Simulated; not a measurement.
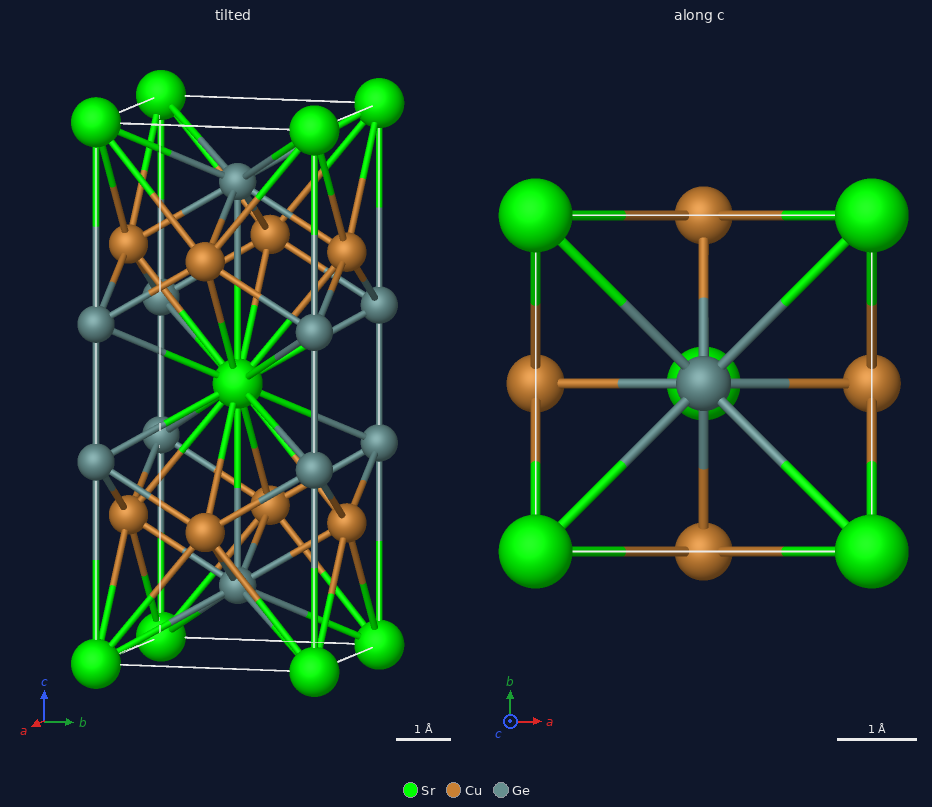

We look at a ball-and-stick model of the crystal slightly off an axis and along the c axis. Atoms at the boundary of the conventional unit cell (the box) are drawn once for each face, edge or corner they touch. Cell: a = 4.29 Å, b = 4.29 Å, c = 10.29 Å, α = 90.00°, β = 90.00°, γ = 90.00°.

The structure comes from a structure listed in the Materials Project. Earlier steps of the study may have refined or changed the cell and positions. The program was used for an electronic-structure calculation on it.

Describe the arrangement of the atoms.

Answer. Chemical formula SrCu₂Ge₂. The structure has I4/mmm (No. 139) symmetry and a body-centred tetragonal lattice. Structure type: ThCr₂Si₂ type. In the cell are 2 Sr, 4 Cu, 4 Ge, which makes 2 formula units. The Sr atoms are each bonded to ten Ge and eight Cu (about 3.3 to 3.8 Å to Ge, 3.3 Å to Cu). About every Ge there are five Sr, four Cu and one Ge (about 3.3 to 3.8 Å to Sr, 2.5 Å to Cu, 2.6 Å to Ge). The bonds build a three-dimensional framework.

Theory: DFT PBE, scalar-relativistic, plane waves, PAW. Numerical settings: an energy cutoff of 420 eV, k-points about 0.17 Å⁻¹ apart, Gaussian smearing of 0.1 eV, no spin polarisation.

What is the band gap, if any?

Answer. A metal: bands cross the Fermi level.

List the Bader charges.

Answer. Sr +1.32 e; Cu -0.17 e; Ge -0.49 e.

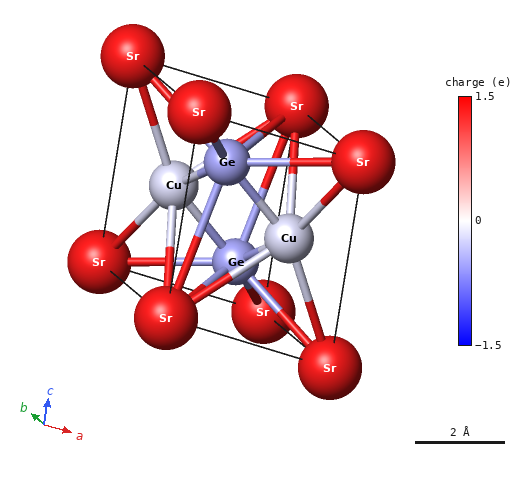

The atoms coloured by those charges. The run's cell of 5 atoms is drawn in a reduced setting, so axes and origin can differ from the first picture.

Is the structure in equilibrium?

Answer. Yes. All forces vanish to within 0.01 eV/Å. The pressure is 0.0 GPa, close to zero.

The PBE single point behind this (5 atoms in its input) took 4 min on one thread of AMD EPYC 7R43 (Zen 3). Command: `dft run input.yaml --threads 1 --pin off --max-ram 2560MiB --backend cpu --events-out ev --progress --plain --runs-dir out`. The host was shared with other jobs. The program was a development build.
